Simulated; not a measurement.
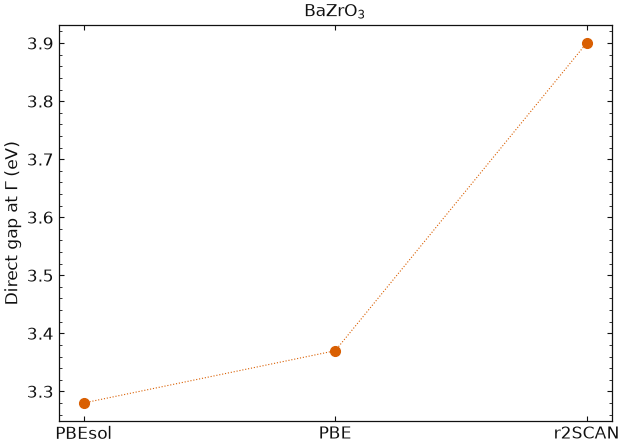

Direct gap at Γ, by several methods on one cell of cubic perovskite-type BaZrO3, space group Pm-3m (No. 221), 5 atoms in the cell; cubic a = 4.191 Å. All runs are with spin-orbit coupling and carry no moments. The cell is at 4 GPa in PBE+SOC. The smallest gap is indirect or lies off these points.

Q: How do the methods rank at Γ?

A: From low to high: PBEsol 3.28, PBE 3.37, r2SCAN 3.90 eV.

| method | program | Γ (eV) |
| --- | --- | --- |
| PBEsol | unnamed code | 3.28 |
| PBE | unnamed code | 3.37 |
| r2SCAN | unnamed code | 3.90 |

Settings. PBEsol: built-in PAW, 5×5×5 k mesh, 420 eV cutoff, Fermi-Dirac smearing of 0.05 eV. PBE: built-in PAW, 5×5×5 k mesh, 420 eV cutoff, Fermi-Dirac smearing of 0.05 eV. r2SCAN: built-in PAW, 5×5×5 k mesh, 500 eV cutoff, Fermi-Dirac smearing of 0.05 eV.

These are three of the 4 methods that were run on this cell. LDA, GGA and most meta-GGA functionals understate gaps. PBEsol and r2SCAN: the PAW data sets were made with another functional. Over all k points computed the smallest gap is 3.13 eV in PBEsol, 3.21 eV in PBE and 3.73 eV in r2SCAN.

Timing: 3 timed runs behind this (inputs of 5 atoms) took 26 to 56 s of wall time each, on 2 threads of various AMD EPYC and Intel Xeon processors. The hosts were shared, and the program was a development build.
